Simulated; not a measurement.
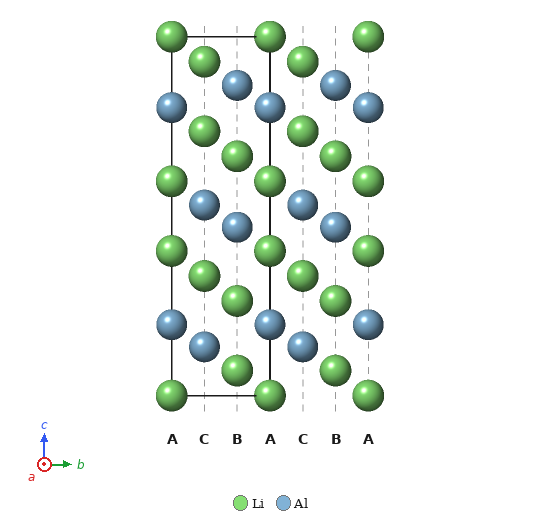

The picture looks along a close-packed row of the hexagonal mesh; c points upwards. The dashed lines mark the three columns A (0, 0), B (1/3, 2/3) and C (2/3, 1/3). The sequence starts with the first layer at or above the cell's origin.

Li3Al2 (space group R-3m, No. 166). Coordinates: the geometry relaxed with the program, DFT PBE, scalar-relativistic, plane waves, PAW.

Question: List the layers of one repeat.

Answer: Li(A) – Li(B) – Al(C) – Al(A) – Li(B) – Li(C) – Li(A) – Al(B) – Al(C) – Li(A) – Li(B) – Li(C) – Al(A) – Al(B) – Li(C) (15 layers in 14.09 Å).

Heights of the layers:

```tsv
layer	atoms (column)	height (Å)	to next (Å)
1	Li(A)	0.00	0.98
2	Li(B)	0.98	0.93
3	Al(C)	1.91	0.87
4	Al(A)	2.78	0.93
5	Li(B)	3.71	0.98
6	Li(C)	4.70	0.98
7	Li(A)	5.68	0.93
8	Al(B)	6.61	0.87
9	Al(C)	7.48	0.93
10	Li(A)	8.41	0.98
11	Li(B)	9.39	0.98
12	Li(C)	10.37	0.93
13	Al(A)	11.31	0.87
14	Al(B)	12.18	0.93
15	Li(C)	13.11	0.98
```

Run time: the PBE cell relaxation behind this (5 atoms in its input) needed 28 s of wall time on one thread of Intel Xeon 6975P-C (Granite Rapids), with a peak memory of 0.53 GiB. The host was shared, so the time is rough. The program was a development build.
